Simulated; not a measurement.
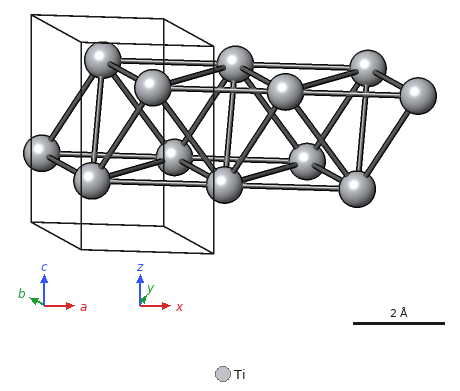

Energy scan for crystalline Ti (P6_3/mmc), in which the cell is strained in shear in the xz plane, with the atoms kept at their fractional coordinates. x, y and z are the Cartesian axes of the input. The picture shows the reference cell. The picture is a ball-and-stick view of the cell of the calculation, repeated 3 × 2 × 1 with one cell outlined, seen slightly off an axis.

These are results of DFT PBEsol, scalar-relativistic, plane waves, PAW, not measurements. (plane-wave cutoff 420 eV; k-point mesh 18 × 18 × 10; occupations gaussian; smearing width 0.15 eV; no spin polarisation). Energies (free energies at the smearing named) are counted from the cell as listed in its source, which wasn't relaxed.

Input
```yaml
crystal:
  lattice:
    - [2.9499978604, 0.0, 0.0]
    - [-1.4749989302, 2.5547730882, 0.0]
    - [0.0, 0.0, 4.686]
  atoms:
    - { symbol: Ti, position: [0.3333333333, 0.6666666667, 0.25] }
    - { symbol: Ti, position: [0.6666666667, 0.3333333333, 0.75] }
basis:
  ecutwfc: 420
kpoints:
  mp_grid: { grid: [18, 18, 10] }
hamiltonian:
  xc: pbesol
scf:
  occupations: { method: gaussian, width: 0.15 }
output:
  forces: true
  stress: true
  eigenvalues: true
  write_density: true
  write_potential: true
  elf: true
  volumetric_format: npy
```

Command:
```bash
dft run input.yaml --threads 1 --pin off --max-ram 2560MiB --backend cpu --events-out ev --progress --plain --runs-dir out
```

Predict the energy profile (the strain: −0.0200, −0.0150, −0.0100, −0.0050, 0.0000, 0.0025, 0.0050, 0.0075, 0.0100, 0.0125, 0.0150, 0.0175, 0.0200).

| engineering shear strain | E − E(ref) (meV/atom) |
| --- | --- |
| −0.0200 | 0.82 |
| −0.0150 | 0.46 |
| −0.0100 | 0.20 |
| −0.0050 | 0.05 |
| 0.0000 | 0.00 |
| 0.0025 | 0.01 |
| 0.0050 | 0.05 |
| 0.0075 | 0.12 |
| 0.0100 | 0.20 |
| 0.0125 | 0.32 |
| 0.0150 | 0.46 |
| 0.0175 | 0.62 |
| 0.0200 | 0.82 |

Points that are alike by symmetry were computed once.

The lowest computed point lies at the strain 0.00 (0.00 meV/atom). At the ends of the scan the energy is 0.82 meV/atom (−0.02) and 0.82 meV/atom (0.02). The unrelaxed reference is under a pressure of −5.9 GPa. The distortion takes the space group from P6_3/mmc to C2/c. At the strain −0.02 the cell of the drawing goes α 90.0° → 89.4°, β 90.0° → 91.1°.

Timing: 9 of the runs behind this (PBEsol single point; inputs of 2 atoms) needed 2.8 to 61 s of wall time each (median 58 s), on one thread of AMD EPYC 9R45 (Zen 5) or Intel Xeon at 2.5 GHz (Skylake/Cascade Lake). The hosts were shared, so the times are rough. The program was a development build.
